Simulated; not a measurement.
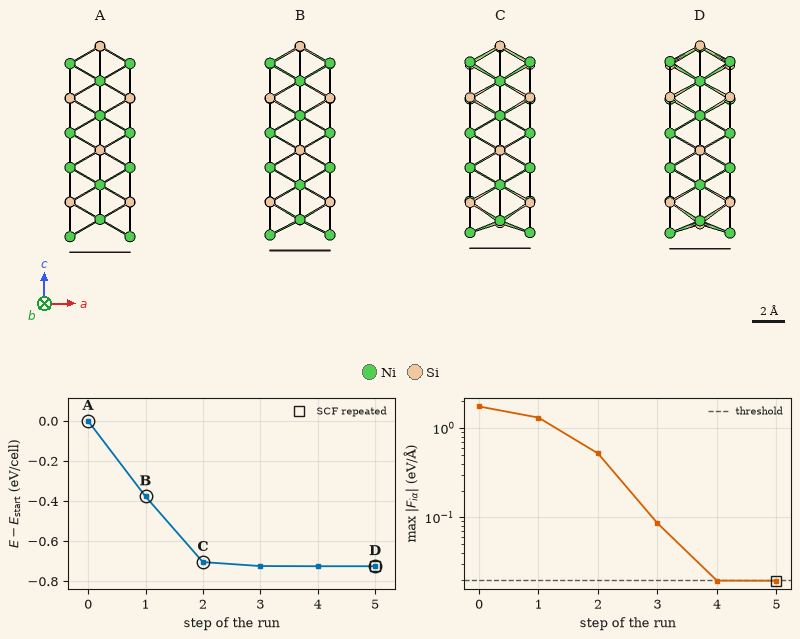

Frames of a relaxation of a slab of composition SiNi2 (cut from the P6_3/mmc phase), marked on the history of the run. Style: ball-and-stick. Shown: the cell of the calculation, outlined in the plane, without the vacuum (origin shifted), along the b axis.

Case: (1 0 0) slab, atoms relaxed. The slab is the (1 0 0) face of SiNi2.

Method: DFT PBEsol, scalar-relativistic, plane waves, PAW. (plane-wave cutoff 420 eV; k-point mesh 9 × 7 × 1; occupations gaussian; smearing width 0.1 eV; no spin polarisation; dipole correction; atoms relaxed in a fixed cell; force threshold 0.02 eV/Å; at most 60 steps)

### Describe the path.

After 4 accepted moves (5 points after the start) the energy has fallen by 0.724 eV per cell of the calculation. Largest force component: 1.7 eV/Å at the start, 0.019 eV/Å at the end. 1 step only repeated the SCF at the same geometry. A Si atom moves most: 0.30 Å along the normal (−c). By element the largest moves are Si 0.30 Å, Ni 0.24 Å. The cell stays as it was. Some distances before and after: Ni–Si 2.549 → 2.822 Å, Ni–Si 2.549 → 2.328 Å, Ni–Si 2.233 → 2.429 Å, Ni–Si 2.549 → 2.364 Å. Among the angles between lasting bonds that change: Si–Ni–Si 180.0° → 175.4°, Ni–Si–Ni 180.0° → 175.4°, Ni–Si–Ni 120.0° → 123.9°. Cost: 5.7 min on 4 threads of Intel(R) Xeon(R) 6975P-C (Granite Rapids), on a shared host, peak memory 3 GiB. From step 0 to 1: Ni atoms move most (0.11 Å), energy −0.376 eV per cell of the calculation. From step 1 to 2: a Si atom moves most (0.18 Å), energy −0.327 eV per cell of the calculation. From step 2 to 5: a Si atom moves most (0.08 Å), energy −20.7 meV per cell of the calculation.

Limits of the set-up: an element that often carries a moment was run without spin polarisation.
